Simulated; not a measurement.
This input was run:

```
crystal:
  lattice:
    - [3.1204068994, 0.0, 0.0]
    - [0.0, 6.3470739376, 0.0]
    - [0.0, 0.0, 26.6830076516]
  atoms:
    - { symbol: S, position: [0.0, 0.6775582297, 0.2810777592] }
    - { symbol: S, position: [0.5, 0.2015921338, 0.2827700694] }
    - { symbol: Mo, position: [0.5, 0.8791503635, 0.3304792839] }
    - { symbol: S, position: [0.5, 0.5567085933, 0.3781884984] }
    - { symbol: S, position: [0.0, 0.0807424973, 0.3798808086] }
    - { symbol: Mo, position: [0.0, 0.758300727, 0.4275900231] }
    - { symbol: S, position: [0.0, 0.4358589568, 0.4752992377] }
    - { symbol: S, position: [0.5, 0.9598928608, 0.4769915478] }
    - { symbol: Mo, position: [0.5, 0.6374510906, 0.5247007623] }
    - { symbol: S, position: [0.5, 0.3150093203, 0.5724099769] }
    - { symbol: S, position: [0.0, 0.8390432244, 0.574102287] }
    - { symbol: Mo, position: [0.0, 0.5166014541, 0.6218115016] }
    - { symbol: S, position: [0.0, 0.1941596838, 0.6695207161] }
    - { symbol: S, position: [0.5, 0.7181935879, 0.6712130263] }
    - { symbol: Mo, position: [0.5, 0.3957518176, 0.7189222408] }
basis:
  ecutwfc: 420
kpoints:
  mp_grid: { grid: [11, 6, 1] }
hamiltonian:
  xc: pbesol
scf:
  occupations: { method: gaussian, width: 0.1 }
output:
  forces: true
  stress: true
  eigenvalues: true
  write_density: true
  write_potential: true
  elf: true
  volumetric_format: npy
efield:
  axis: 3
  dipole_correction: true
  ramp_width: 0.04
```

Launched with:
```bash
dft run input.yaml --threads 2 --pin off --max-ram 5120MiB --backend cpu --events-out ev --progress --plain --runs-dir out
```

What does the potential across the slab give for the work function?

The work function is 3.85 eV at the right face and 6.15 eV at the left. The vacuum level is 2.30 eV higher at the left than at the right, so the slab carries a dipole along its normal; the ramp in the vacuum, at or near the edge of the plot, is the dipole correction that keeps each side flat. The outermost atoms are 11.7 Å apart, which leaves 15.0 Å of vacuum in a cell 26.7 Å high.

The atoms aren't at rest in this cell (largest force 3.7 eV/Å), so the relaxed material can differ.

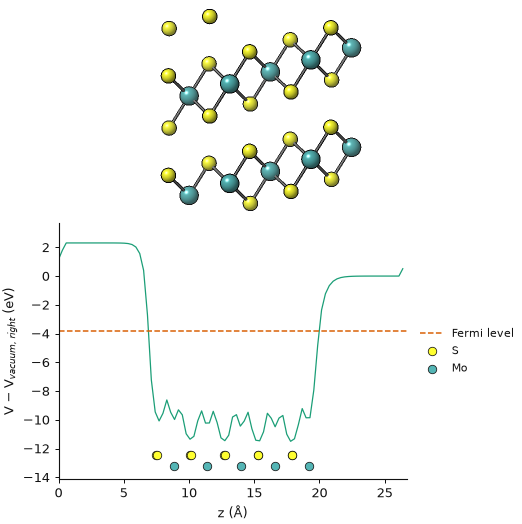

Plane-averaged electrostatic potential energy of an electron across the slab; circles at the bottom mark the heights of the atoms. The structure is drawn too.

Time and hardware: the PBEsol single point behind this (15 atoms in its input) needed 77 s (wall time) on 2 threads of Arm Neoverse V2, with a peak memory of 1.2 GiB. The host was shared, and the program was a development build.
